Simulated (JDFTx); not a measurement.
## Energy of LaP along an even scaling of the cell

System: LaP (2 atoms in the cell).
Method: Kohn-Sham DFT of a periodic cell, r2SCAN, SG15-PBE-1.2, no spin polarisation (JDFTx 1.7.0 (patched build)).

The 7 runs differ only in the geometry, by an even scaling of the cell at fixed fractional positions. The structure derives from an entry of the Crystallography Open Database.

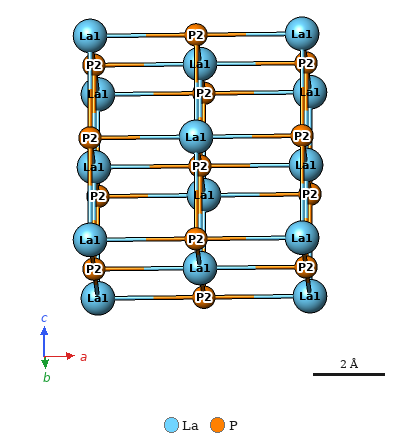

Figure 1. The structure of run 4 (ball-and-stick view of the cell 4 times as large as that of the calculation, set on its symmetry axes, seen at an oblique angle; atoms are numbered from 1 in the order of the input). An atom can appear more than once, as a periodic image.

### Input of run 4
```
lattice \
    0.0000000000     5.6927999504     5.6927999504 \
    5.6927999504     0.0000000000     5.6927999504 \
    5.6927999504     5.6927999504     0.0000000000
coords-type Cartesian
ion La     0.0000000000     0.0000000000     0.0000000000 1
ion P      5.6927999504     5.6927999504     5.6927999504 1

ion-species pseudo/La.upf
ion-species pseudo/P.upf
elec-cutoff 40 320
elec-ex-corr mgga-x-r2scan mgga-c-r2scan
kpoint-folding 6 6 6
elec-smearing Fermi 0.0018374661
elec-n-bands 14
electronic-SCF nIterations 100 energyDiffThreshold 1e-09
electronic-minimize nIterations 30 energyDiffThreshold 1e-7
forces-output-coords Cartesian

dump-name run.$VAR
dump End Ecomponents EigStats BandEigs Kpoints Forces Stress
```

Command:
```bash
jdftx -c 2 -i LaP.in -o LaP.out
```

Lattice vectors (Å) and fractional positions of run 4:
```
   0.000000    3.012500    3.012500
   3.012500    0.000000    3.012500
   3.012500    3.012500    0.000000
La  0.000000  0.000000  0.000000
P   0.500000  0.500000  0.500000
```

Run 3 differs from it as follows:
```diff
-    0.0000000000     5.6927999504     5.6927999504 \
-    5.6927999504     0.0000000000     5.6927999504 \
-    5.6927999504     5.6927999504     0.0000000000
+    0.0000000000     5.6545920881     5.6545920881 \
+    5.6545920881     0.0000000000     5.6545920881 \
+    5.6545920881     5.6545920881     0.0000000000
-ion P      5.6927999504     5.6927999504     5.6927999504 1
+ion P      5.6545920881     5.6545920881     5.6545920881 1
```

### Results, with one run withheld

```tsv
run	volume per atom (Å³)	free energy per atom, from the lowest run given (meV)	pressure (GPa)
1	25.699	48.36	7.46
2	26.245	26.57	5.34
3	26.792	?	?
4	27.339	3.01	1.68
5	27.886	0.00	0.10
6	28.432	2.11	−1.32
7	28.979	8.85	−2.62
```

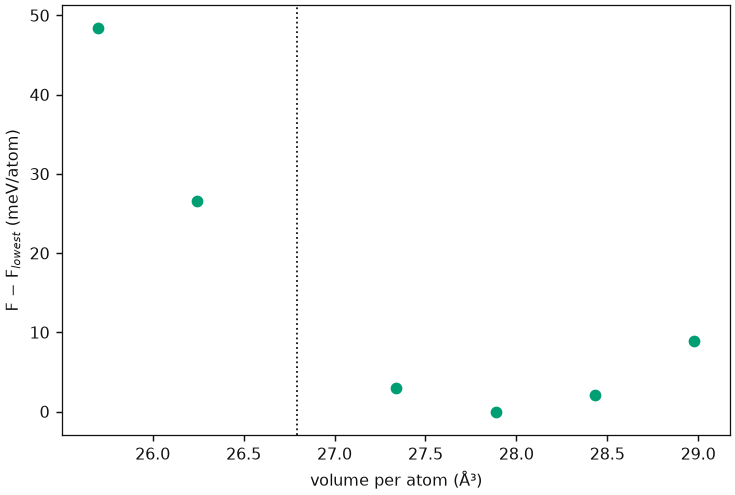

Figure 2. Free energy per atom of the runs given; the dotted line marks run 3.

Estimate the energy of run 3 from the others.

A cubic polynomial in V^(−2/3) (the Birch–Murnaghan form), fitted to the 6 runs given, misses them by at most 0.01 meV per atom. With x = V^(−2/3) − 0.11006 Å⁻², it reads F = 2.5165 + 3571.3 x + 1.2633e+06 x² + 5.616e+05 x³ (meV per atom). At run 3 it gives 11.66 meV per atom, and the run itself gives 11.67. The slope of the fit gives a pressure −dF/dV of 3.42 GPa there, and the run prints 3.42 GPa. The fit has its minimum at 27.924 Å³ per atom, where V d²F/dV² gives 75.9 GPa: the bulk modulus at this level, since symmetry fixes the shape and the positions.

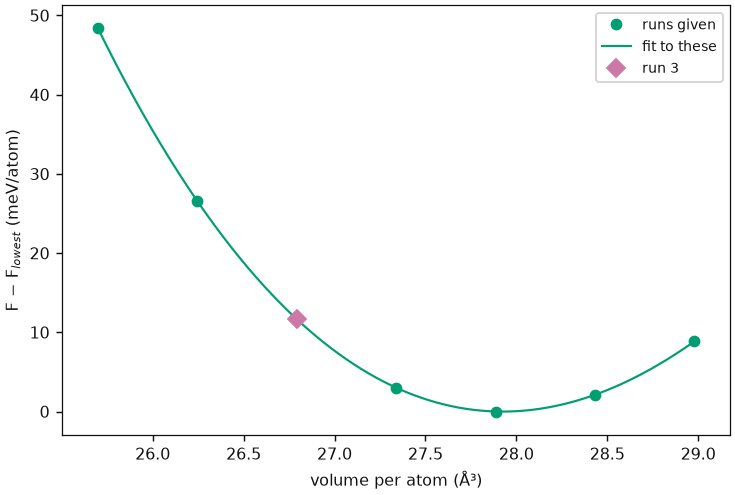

Figure 3. The fit and the withheld run.

### Some lines of the output (run 3)
```
[...]
unit cell volume = 361.605
     Etot =      -38.6836752362303358
        F =      -38.6837332800525573
	HOMO-LUMO gap: +0.007260
	Optical gap  : +0.021126 at state 9 ( [ +0.000000 +0.333333 +0.333333 ] spin 0 )
```

Notes: Points of doubt noted for this run: metagga forces on grid.

Timing: 7 timed runs behind this (r2SCAN equation of state; inputs of 2 atoms) took 2 to 2.5 min of wall time each (median 2.3 min), on 2 threads of Intel Xeon 6975P-C (Granite Rapids). The hosts were shared with other jobs, which can slow a run.
